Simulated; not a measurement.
## Single-point calculation, with input and output: FeCo

The run: single-point calculation of FeCo (Pm-3m, 4 atoms in the cell). Method and program: DFT LDA, scalar-relativistic, plane waves, PAW, spin-polarised.

The structure derives from an entry of the Crystallography Open Database. It belongs to a series of runs on one base structure; here: antiferromagnetic, doubled cell, propagation vector (0, 0, 1/2). Figures and captions count atoms from 1; the log counts them from 0 in places.

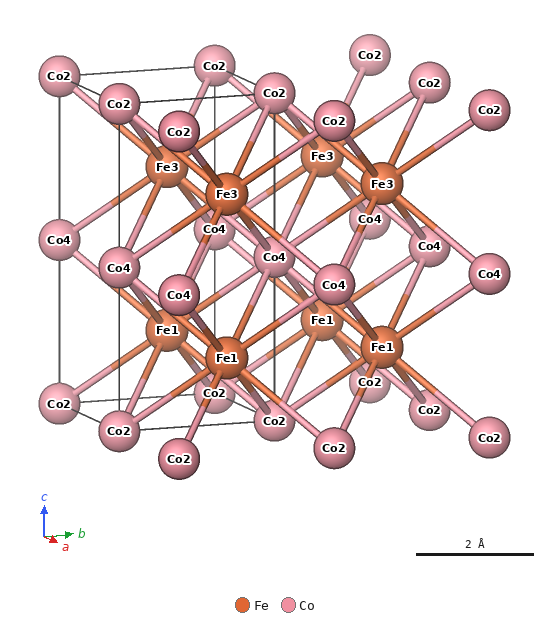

The structure (ball-and-stick view of the cell of the calculation, repeated 2 × 2 × 1, seen slightly off an axis; atoms are numbered from 1 in the order of the input).

The input:
```yaml
crystal:
  lattice:
    - [2.8569993142, 0.0, 0.0]
    - [0.0, 2.8569993142, 0.0]
    - [0.0, 0.0, 5.7139986284]
  atoms:
    - { symbol: Fe, position: [0.5, 0.5, 0.25], spin: 2.5 }
    - { symbol: Co, position: [0.0, 0.0, 0.0], spin: 1.5 }
    - { symbol: Fe, position: [0.5, 0.5, 0.75], spin: -2.5 }
    - { symbol: Co, position: [0.0, 0.0, 0.5], spin: -1.5 }
basis:
  ecutwfc: 420
  ecutrho_ratio: 4
kpoints:
  mp_grid: { grid: [12, 12, 6] }
hamiltonian:
  xc: lda
scf:
  occupations: { method: gaussian, width: 0.05 }
output:
  forces: true
  stress: true
  eigenvalues: true
  populations: true
  write_density: true
  write_potential: true
  elf: true
  volumetric_format: npy
magnetization:
  spin_polarized: true
```

Machine: 4 threads of Intel Xeon (Sapphire Rapids), 64 GiB of memory available, shared host.

Launched with:
```bash
dft run input.yaml --threads 4 --pin off --max-ram 9216MiB --backend cpu --events-out ev --progress --plain --runs-dir out
```

What the program printed:
```
Engine: dft, x86_64-unknown-linux-gnu
Pseudopotentials: kind: paw
Pseudopotential: Fe, paw, valence charge 16, recommended cutoff 420 eV (normal), Fe.paw
Pseudopotential: Co, paw, valence charge 17, recommended cutoff 420 eV (normal), Co.paw
Functional definition: SPW92
  exchange = slater_x
  correlation = pw_c
Crystal: 4 atoms, lattice volume = 46.640 Å³
Basis set: ecut = 420 eV, 927 PW (Γ)
Bands: 45, of which v1, the nominal top of the filled ones, is band 33 counted from 1 (32 counted from 0)
Symmetry: 8 space group operations
Space group: P4mm (ITA 99), of the structure as read, at distance tolerance 3.6e-5 Å
Magnetic group: BNS 99.168 (UNI 828), of the structure as read, at distance tolerance 3.6e-5 Å
k-points: 112 of 864 (time reversal used)
Non-local potential: Fe, projectors of the file, l = 0: 3, l = 1: 2, l = 2: 3, l = 3: 1
Non-local potential: Co, projectors of the file, l = 0: 3, l = 1: 2, l = 2: 3, l = 3: 1
PAW form: soft (Blöchl's): semilocal exchange-correlation on the pseudo side does not see the compensation charge
PAW frozen core: Fe, regenerated for the run's functional, and the local potential with it (the file was generated under x = pbe(κ = 0.804, μ = 0.2195149727645171), c = pbe(β = 0.06672455060314922))
PAW frozen core: Co, regenerated for the run's functional, and the local potential with it (the file was generated under x = pbe(κ = 0.804, μ = 0.2195149727645171), c = pbe(β = 0.06672455060314922))
PAW one-centre angular grid: Fe, 590 points (default); XC on 64 Gauss nodes
PAW one-centre angular grid: Co, 590 points (default); XC on 64 Gauss nodes
Initial density: superposition of atomic densities (chi_scale 0.1, normalization cell)
Starting moments: Σ|m| = 8 μB on 4 of 4 sites
Starting magnetic order: antiferromagnet; a translation exchanges its spin sublattices: spin-degenerate at every k-point
Initial wavefunctions: pseudopotential atomic-orbital guess
Functional: x = slater, c = lda
SCF iter   1: F=—  HF=-18963.878313 eV  |F-HF|=—  |Δ(HF+E_count)|=         —  Δρ=7.41e-2 (↑7.41e-2 ↓7.41e-2)  dr2=5.08e0  dr2_m=4.02e-1  M=0.000 μB ∫|m|=7.713 μB  β_m=0.30  ethr=3.10e-3  ⟨swp⟩=5.1  Hψ=16602  notcnv=0  defer=40
Mixer restart at iter 1: flushing history
preconditioner: auto → Kerker (q_TF=auto, 2.891 Å⁻¹)  [metal: Δε(μ)=0.004 eV  Ē_g=7.619 eV  σ=0.050 eV  W_gap=0.04  n_scr=16 (ndim 8)  ℏωp=31.7 eV  f_vac=0.000  D(μ)=6.12/eV (n_scr^D=76)]
spin=Collinear: Kerker preconditioning applied to the charge; magnetization (m = ρ↑ − ρ↓) channel mixes plain (no charge-response kernel on spin).
SCF iter   2: F=—  HF=-18962.184378 eV  |F-HF|=—  |Δ(HF+E_count)|=    1.69e0  Δρ=4.50e-2 (↑4.50e-2 ↓4.50e-2)  dr2=5.64e-1  dr2_m=6.92e-1  M=0.000 μB ∫|m|=7.943 μB  β_m=0.40  ethr=3.10e-3  ⟨swp⟩=2.1  Hψ=8168  notcnv=0  defer=587
SCF iter   3: F=—  HF=-18963.090029 eV  |F-HF|=—  |Δ(HF+E_count)|=   9.06e-1  Δρ=3.48e-2 (↑3.48e-2 ↓3.48e-2)  dr2=9.02e-2  dr2_m=4.92e-1  M=0.000 μB ∫|m|=7.839 μB  β_m=0.70  ethr=8.55e-4  ⟨swp⟩=2.1  Hψ=5963  notcnv=0  defer=587
SCF iter   4: F=—  HF=-18964.086079 eV  |F-HF|=—  |Δ(HF+E_count)|=   9.96e-1  Δρ=2.99e-2 (↑2.99e-2 ↓2.99e-2)  dr2=5.56e-1  dr2_m=1.89e-1  M=0.000 μB ∫|m|=7.549 μB  β_m=0.85  ethr=1.37e-4  ⟨swp⟩=3.0  Hψ=8721  notcnv=0  defer=587
SCF iter   5: F=—  HF=-18964.325361 eV  |F-HF|=—  |Δ(HF+E_count)|=   2.39e-1  Δρ=2.88e-2 (↑2.88e-2 ↓2.88e-2)  dr2=8.74e-1  dr2_m=1.92e-2  M=0.000 μB ∫|m|=7.281 μB  β_m=0.62  ethr=1.37e-4  ⟨swp⟩=3.0  Hψ=10885  notcnv=0  defer=587
SCF iter   6: F=—  HF=-18964.211490 eV  |F-HF|=—  |Δ(HF+E_count)|=   1.14e-1  Δρ=7.90e-3 (↑7.90e-3 ↓7.90e-3)  dr2=5.89e-2  dr2_m=7.90e-4  M=0.000 μB ∫|m|=7.198 μB  β_m=0.81  ethr=1.37e-4  ⟨swp⟩=3.0  Hψ=10344  notcnv=0  defer=587
SCF iter   7: F=—  HF=-18964.211731 eV  |F-HF|=—  |Δ(HF+E_count)|=   2.41e-4  Δρ=5.41e-3 (↑5.41e-3 ↓5.41e-3)  dr2=1.90e-2  dr2_m=7.00e-3  M=0.000 μB ∫|m|=7.176 μB  β_m=0.74  ethr=8.92e-5  ⟨swp⟩=2.0  Hψ=6271  notcnv=0  defer=587
SCF iter   8: F=—  HF=-18964.213994 eV  |F-HF|=—  |Δ(HF+E_count)|=   2.26e-3  Δρ=8.91e-4 (↑8.91e-4 ↓8.91e-4)  dr2=8.22e-5  dr2_m=3.09e-4  M=0.000 μB ∫|m|=7.231 μB  β_m=0.87  ethr=2.87e-5  ⟨swp⟩=2.0  Hψ=7234  notcnv=0  defer=587
SCF iter   9: F=—  HF=-18964.214090 eV  |F-HF|=—  |Δ(HF+E_count)|=   9.68e-5  Δρ=2.97e-4 (↑2.97e-4 ↓2.97e-4)  dr2=8.96e-5  dr2_m=3.69e-6  M=0.000 μB ∫|m|=7.234 μB  β_m=0.93  ethr=1.25e-7  ⟨swp⟩=2.0  Hψ=8776  notcnv=0  defer=587
SCF iter  10: F=—  HF=-18964.214099 eV  |F-HF|=—  |Δ(HF+E_count)|=   8.96e-6  Δρ=1.07e-4 (↑1.07e-4 ↓1.07e-4)  dr2=6.13e-6  dr2_m=3.03e-6  M=0.000 μB ∫|m|=7.231 μB  β_m=0.97  ethr=1.25e-7  ⟨swp⟩=2.0  Hψ=6472  notcnv=0  defer=587
SCF iter  11: F=—  HF=-18964.214098 eV  |F-HF|=—  |Δ(HF+E_count)|=   1.05e-6  Δρ=5.18e-5 (↑5.18e-5 ↓5.18e-5)  dr2=3.06e-6  dr2_m=1.35e-8  M=0.000 μB ∫|m|=7.230 μB  β_m=0.98  ethr=9.28e-9  ⟨swp⟩=2.0  Hψ=6756  notcnv=0  defer=587
SCF iter  12: F=—  HF=-18964.214099 eV  |F-HF|=—  |Δ(HF+E_count)|=   2.40e-7  Δρ=3.35e-6 (↑3.35e-6 ↓3.35e-6)  dr2=7.20e-9  dr2_m=1.35e-9  M=0.000 μB ∫|m|=7.230 μB  β_m=0.99  ethr=4.64e-9  ⟨swp⟩=2.0  Hψ=6746  notcnv=0  defer=587
SCF iter  13: F=—  HF=-18964.214099 eV  |F-HF|=—  |Δ(HF+E_count)|=   1.70e-9  Δρ=2.26e-6 (↑2.26e-6 ↓2.26e-6)  dr2=6.50e-9  dr2_m=1.67e-10  M=0.000 μB ∫|m|=7.230 μB  β_m=0.95  ethr=1.09e-11  ⟨swp⟩=2.0  Hψ=8571  notcnv=0  defer=587
SCF iter  14: F=-18964.214099 eV  HF=-18964.214099 eV  |F-HF|=6.31e-8  |Δ(HF+E_count)|=   3.66e-9  Δρ=7.31e-6 (↑7.31e-6 ↓7.31e-6)  dr2=6.99e-8  dr2_m=3.68e-9  M=0.000 μB ∫|m|=7.230 μB  ethr=9.85e-12  ⟨swp⟩=10.3  Hψ=29905  notcnv=0
SCF 1 converged in 14 iterations: F = -18964.214099 eV  dr2 = 6.99e-8
  greatest PAW one-centre occupation: 1.003 electrons in one spin orbital (limit 2), on the Fe atom at site 2 (counted from 0), in its partial waves of l = 1
```

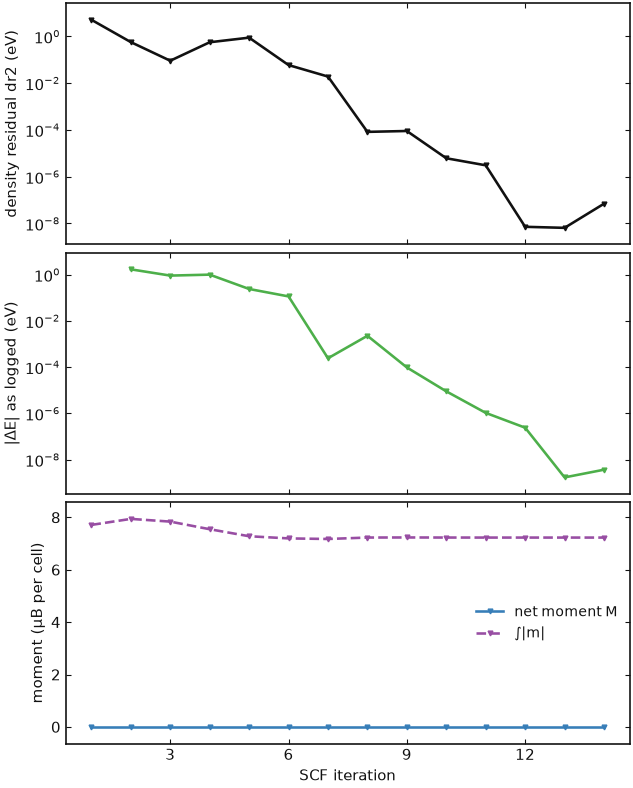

Convergence of the self-consistent field: density residual dr2, size of the energy change and magnetic moment against the SCF iteration. The residual falls unevenly and jumps up by a factor of two or more 2 times on the way down. The net moment stays at 0.0 μB per cell.

```
SCF converged after 14 iterations
Magnetization: 0.0000 μB (33.0000 up, 33.0000 down)
Absolute magnetization: 7.2316 μB (∫|ρ↑−ρ↓|, with the PAW one-centre terms)
Spin contamination: 3.7641 ħ² per cell (⟨S²⟩ above its minimum at these occupations)
Per-site moments (μB) at R_I (Å): [(2.765221544475917, 1.0206215186854166), (0.719406101353353, 1.0206215186854166), (-2.7652215444759163, 1.0206215186854166), (-0.7194061013533529, 1.0206215186854166)]
Free energy (F): -18964.214099 eV
Harris-Foulkes:  -18964.214099 eV  (|F-HF|=6.31e-8)
Internal energy: -18964.208184 eV  (E = F + TS)
E sigma→0 (E₀):  -18964.211141 eV
Entropy (-TS):   -0.005915 eV (-1.479 meV/atom)
Fermi energy:    17.384415 eV
--- Per-component energies (eV) ---
  E_band       = -986.858123
  E_kinetic    = 1602.283875
  E_local      = -10088.330289  (includes V_loc(G=0)·N_el)
  E_nonlocal   = 1368.108368
  E_hartree    = 4208.371410
  E_xc         = -546.752905
  E_vxc        = -708.830366  (∫ρ·V_xc dr)
  E_paw        = -5517.068960  (= ΣΔE_a)
  E_vpaw       = -1576.848010  (= ΣTr[D̂ρ^β])
  E_aug_tail   = 0.001444  (compensation charges beyond the density's cutoff)
  E_ewald      = -9992.460700
  E_core_change = 1.639573  (= ΣΔE_core)
  E_smearing   = -0.005915  (= −TS)
  E_closure    = 0.000000  (closes the sum)
  Σ components = -18964.214099   (vs F -18964.214099, Δ=0.00e0)
--- Forces (eV/Å), atoms counted from 1 ---
  atom   1  Fe     0.00000000     0.00000000    -0.50680718
  atom   2  Co    -0.00000000     0.00000000     0.50680847
  atom   3  Fe     0.00000000     0.00000000    -0.50680718
  atom   4  Co    -0.00000000     0.00000000     0.50680847
  max |Σ_I F_I| component: 2.59e-6 eV/Å
--- Stress (GPa, compression-positive) ---
      -18.719806       0.000000      -0.000000
        0.000000     -18.719806       0.000000
       -0.000000       0.000000     -26.806092
  P = ⅓ Tr σ = -21.4152 GPa (-214.152 kbar)
--- Band table (eV; the first three rows and the last of 224) ---
  k-point 0 ↑: bands = ["-77.0674", "-76.2482", "-70.6670", "-67.5778", "-40.7661", "-40.7233", "-40.7233", "-39.9983", "-39.9152", "-39.9152", "-37.1308", "-37.0227", "-37.0227", "-34.1441", "-34.0200", "-34.0200", "8.7072", "12.4274", "12.7184", "12.9030", "13.3194", "14.8046", "14.8046", "14.8822", "15.0899", "15.3085", "15.8780", "15.8780", "16.4262", "16.4262", "16.4980", "16.5073", "16.9476", "17.4585", "17.9136", "18.2988", "18.2988", "18.5589", "18.7072", "26.6436", "26.6470", "26.6470", "32.6617", "32.7369", "33.5916"]
  k-point 1 ↑: bands = ["-77.0674", "-76.2481", "-70.6670", "-67.5778", "-40.7660", "-40.7233", "-40.7233", "-39.9984", "-39.9152", "-39.9152", "-37.1307", "-37.0227", "-37.0227", "-34.1442", "-34.0200", "-34.0200", "8.8473", "11.7524", "12.8483", "12.9373", "13.6251", "14.6421", "14.7971", "14.7971", "15.1014", "15.5477", "15.8821", "15.8821", "16.4222", "16.4842", "16.4842", "16.5247", "17.0236", "17.4263", "17.9465", "18.2048", "18.2048", "18.5474", "19.0899", "25.7345", "26.9209", "26.9209", "31.9148", "31.9148", "32.6819"]
  k-point 2 ↑: bands = ["-77.0674", "-76.2481", "-70.6670", "-67.5778", "-40.7658", "-40.7233", "-40.7233", "-39.9986", "-39.9152", "-39.9152", "-37.1306", "-37.0227", "-37.0227", "-34.1444", "-34.0200", "-34.0200", "9.2586", "10.8011", "12.9315", "13.0165", "13.8812", "14.3452", "14.7831", "14.7831", "15.1257", "15.8406", "15.8874", "15.8874", "16.3061", "16.5486", "16.6224", "16.6224", "17.1396", "17.3533", "17.9717", "17.9992", "17.9992", "18.5232", "20.2311", "23.8897", "27.6895", "27.6895", "30.2800", "30.2800", "32.7320"]
  k-point 111 ↓: bands = ["-77.0615", "-76.2420", "-70.6577", "-67.5672", "-40.7600", "-40.7600", "-40.7576", "-39.9899", "-39.9536", "-39.9536", "-37.1224", "-37.0733", "-37.0733", "-34.1334", "-34.0794", "-34.0794", "12.9007", "13.3661", "13.6872", "13.6872", "13.9245", "14.1066", "14.7247", "14.7247", "15.4446", "15.4446", "15.8377", "15.9740", "15.9740", "16.0642", "16.7021", "16.7342", "17.5235", "17.6362", "18.3269", "18.8417", "21.0735", "21.0735", "21.5690", "21.5690", "24.0627", "24.3392", "24.9271", "24.9969", "30.7651"]
--- Löwdin populations: 4 sites ---
  site symbol       q [e]    m [muB]
     0     Fe     15.6969     2.8536
     1     Co     16.8518     0.7257
     2     Fe     15.6969    -2.8536
     3     Co     16.8518    -0.7257
  spilling = 0.013677 (of n_electrons = 66.000000)
```

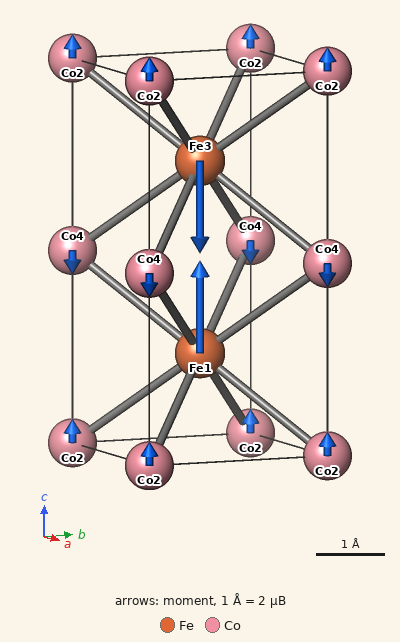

Magnetic moments of the sites as blue arrows (ball-and-stick view of the cell of the calculation, seen slightly off an axis; atoms are numbered from 1 in the order of the input); small moments hardly show. The run is collinear, so the axis drawn is arbitrary. Site moments: Fe1 (2.77 μB); Fe3 (−2.77 μB); Co2 (0.72 μB); Co4 (−0.72 μB). They are counted near the atoms and needn't add up to the moment of the cell.

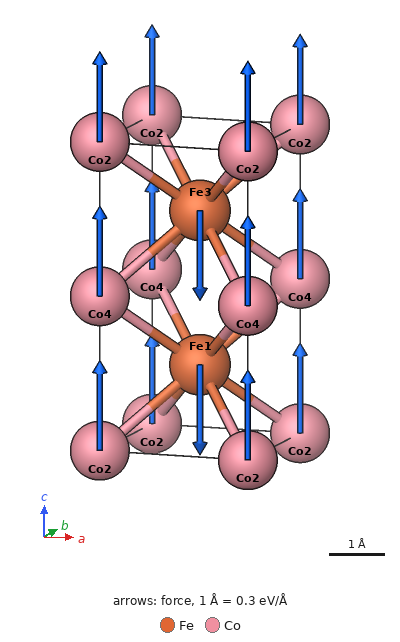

Forces on the atoms as blue arrows (ball-and-stick view of the cell of the calculation, seen slightly off an axis; atoms are numbered from 1 in the order of the input). The largest act on Co2, Co4 (0.51 eV/Å); Fe1, Fe3 (0.51 eV/Å). The geometry is not a stationary point of this energy.

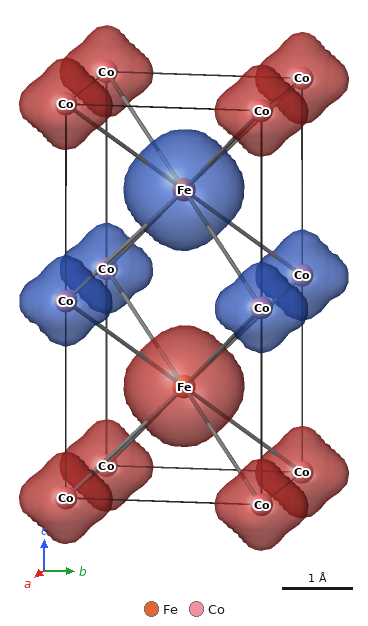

Isosurfaces of the spin density at +0.2 (red) and −0.2 e/Å³ (blue), seen slightly off an axis. Sticks mark near contacts. The outline is the cell set on symmetry axes of the magnetic structure. The cell of the calculation (4 atoms) carries 0.0 μB net. Core electrons are frozen (PAW), so the fields are smoothed inside the atomic spheres.

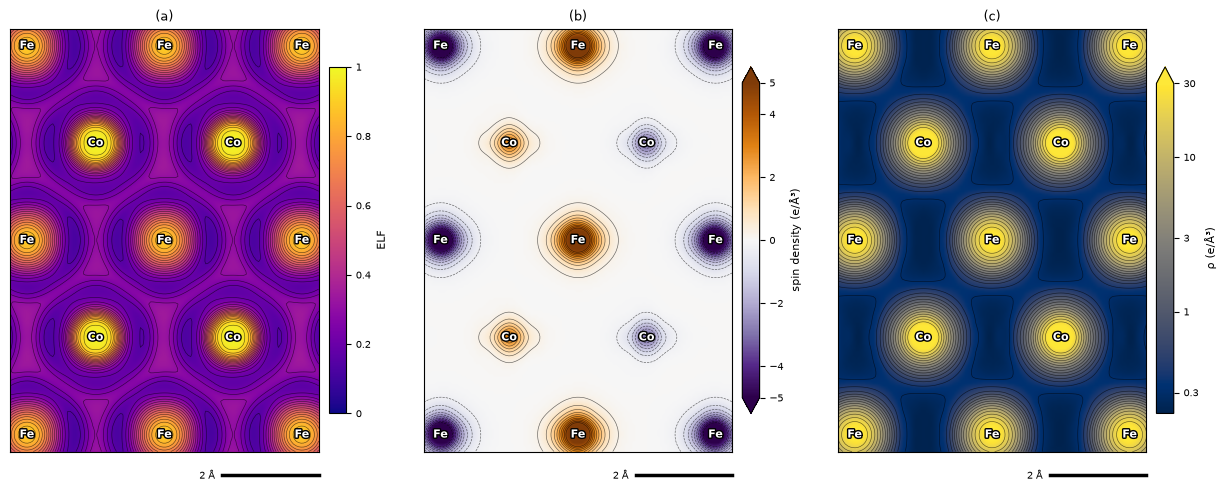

(a) ELF; (b) spin density; (c) valence electron density on the (11̄0) plane of the conventional cell of the magnetic structure. Fe–Co (2.47 Å): ρ is about 0.34 e/Å³ halfway; the ELF is about 0.25 at the midpoint (no shared electron pair). Away from the nuclei the density in this plane falls to 0.22 e/Å³ at its lowest. The strong features right at Fe and Co lie inside the PAW spheres (semicore, d or f shells) and say nothing about bonding. The cell of the calculation (4 atoms) carries 0.0 μB net.

Results in brief:

```csv
quantity,value
outcome,converged
space group (tolerance 0.01 Å),Pm-3m (221)
electrons treated,66
free energy,−18964.2141 eV
Fermi energy,17.384 eV
gap on the k-point mesh,none (metallic)
net moment of the cell,0.00 μB
integrated absolute moment,7.23 μB
pressure,−21.42 GPa
largest force (length of the vector),0.507 eV/Å
wall time,11 s (CPU time 39 s)
peak memory,0.67 GiB
```

Remarks:

The cell is under a tension of 21 GPa at this level, so it is not at its equilibrium volume.
